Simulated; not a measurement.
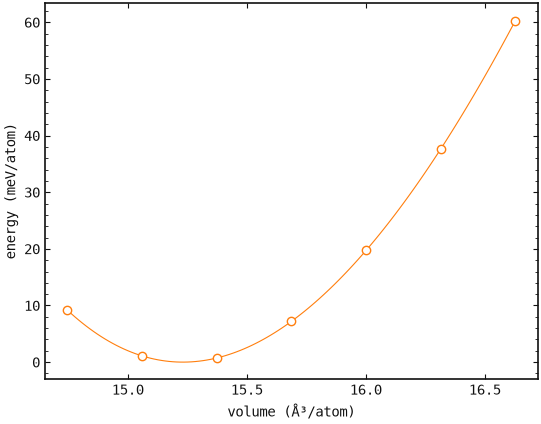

Plotted: energy against volume.

Computed with an electronic-structure code: all-electron LAPW DFT, no spin polarisation; energies at scaled volumes of the given cell, shape and fractions fixed, counted from the fit's minimum, third-order Birch-Murnaghan fit. Level: r2SCAN.

Q: For which of these solids was it computed?
A. TiW, Cmmm (No. 65)
B. LiF, Fm-3m (No. 225)
C. Ta, P6_3/mmc (No. 194)
D. TiPd₂, I4/mmm (No. 139)

A: D, TiPd₂: energy from 0.72 meV/atom to 60.31 meV/atom, V0 15.23 Å³/atom, B0 179 GPa. The others give: TiW, energy from 0.13 meV/atom to 38.01 meV/atom, V0 16 Å³/atom, B0 206 GPa; LiF, energy from 0.13 meV/atom to 13.64 meV/atom, V0 7.938 Å³/atom, B0 77.7 GPa; Ta, energy from 0.01 meV/atom to 64.97 meV/atom, V0 18.46 Å³/atom, B0 197 GPa.

For Ta, limits of the calculation: the atomic fractions, and in a volume scan the shape, are frozen while scaling, which makes layered, chain and framework solids too stiff.

For TiPd₂, limits of the calculation: the atomic fractions, and in a volume scan the shape, are frozen while scaling, which makes layered, chain and framework solids too stiff.

For TiW, limits of the calculation: the atomic fractions, and in a volume scan the shape, are frozen while scaling, which makes layered, chain and framework solids too stiff.

Timing: 4 timed runs behind this (r2SCAN equation of state; inputs of 2 to 3 atoms) needed 41 s to 13 min of wall time each, on 1 to 2 threads of various AMD EPYC, Arm Neoverse and Intel Xeon processors. The hosts were shared, and the program was a development build.
